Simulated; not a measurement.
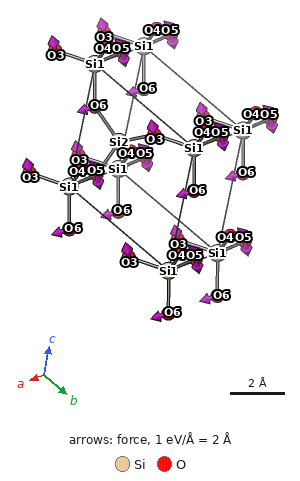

Starting geometry of a crystal of SiO2 (set up in I-42d) with the computed forces as purple arrows. The picture is a ball-and-stick view of the cell of the calculation, seen slightly off an axis.

Case: volume × 0.97, shape and atoms relaxed.

Computed with DFT r2SCAN, scalar-relativistic, plane waves, PAW. (plane-wave cutoff 500 eV; k-point mesh 8 × 8 × 8; occupations gaussian; smearing width 0.02 eV; no spin polarisation; cell relaxed at fixed volume; force threshold 0.01 eV/Å; at most 30 steps)

> What follows when this structure is relaxed?

It isn't relaxed: the largest force vector, on O atoms, is 0.36 eV/Å. The atoms end up moving mostly along the starting forces (cosine between the two patterns 1.00). The largest moves relative to the cell, 0.051 Å, are those of O3, O4, O5 and O6. O3 goes along [1 0 1]. Si stays in place. The drawn cell changes at constant volume: a = b = c 5.009 → 5.021 Å (+0.2 %), α 121.5° → 121.9°, β 121.5° → 121.9°, γ 87.5° → 86.7°. Near-neighbour distances that change, for instance: Si1–O3 1.596 → 1.612 Å. Among the angles between lasting bonds that change: Si1–O6–Si2 145.0° → 141.6°. The space group stays I-42d (No. 122). After 3 accepted moves (4 points after the start) the energy has fallen by 6.4 meV per atom. The largest force component goes from 0.36 to 0.0029 eV/Å. Pressure: 5.47 GPa at the start and 0.76 GPa at the end. The SCF was repeated once at an unchanged geometry on a basis and grid sized afresh for the cell, which shifted the energy by less than 0.05 meV per atom at most. The run took 2.3 min on 1 thread of Arm Neoverse V1, with other jobs on the host, peak memory 0.62 GiB.
